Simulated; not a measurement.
Given this structure:

```
Ti Al N
1.0
     2.99410    0.00000    0.00000
    -1.49705    2.59297    0.00000
     0.00000    0.00000   13.63752
Ti Al N
4 2 2
Cartesian
  0.0000 1.7286 1.1626
  1.4971 0.8643 7.9813
  1.4971 0.8643 12.4749
  0.0000 1.7286 5.6562
  0.0000 1.7286 10.2281
  1.4971 0.8643 3.4094
  0.0000 0.0000 0.0000
  0.0000 0.0000 6.8188
```

What crystal do these data define?

Composition: Ti2AlN. Space group: P6_3/mmc (No. 194). Lattice: primitive hexagonal. In the cell are 4 Ti, 2 Al, 2 N, which makes 2 formula units.

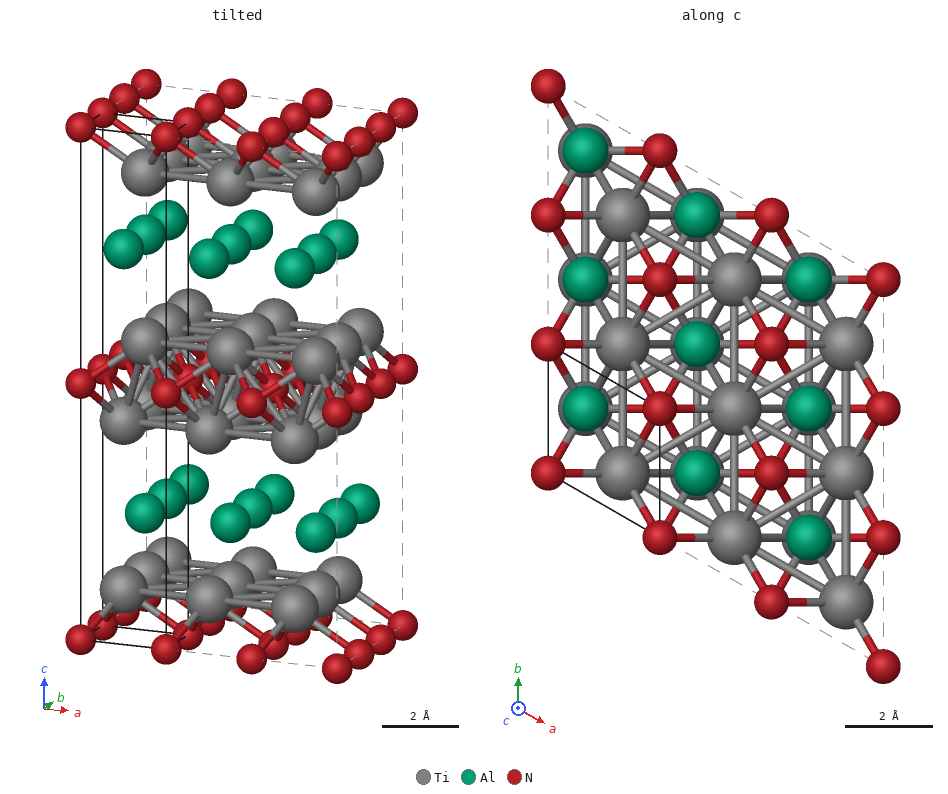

The crystal in a ball-and-stick representation, seen slightly off an axis and along the c axis. The solid box is one conventional unit cell, and 3×3×1 cells are shown.

The structure comes from a structure listed in the Materials Project. The final geometry of a relaxation with DFT PBE, scalar-relativistic, plane waves, PAW is shown.

The PBE cell relaxation behind this (8 atoms in its input) took 81 s of wall time on one thread of Intel Xeon Platinum 8375C (Ice Lake). The host was shared, so the time is rough. The program was a development build.
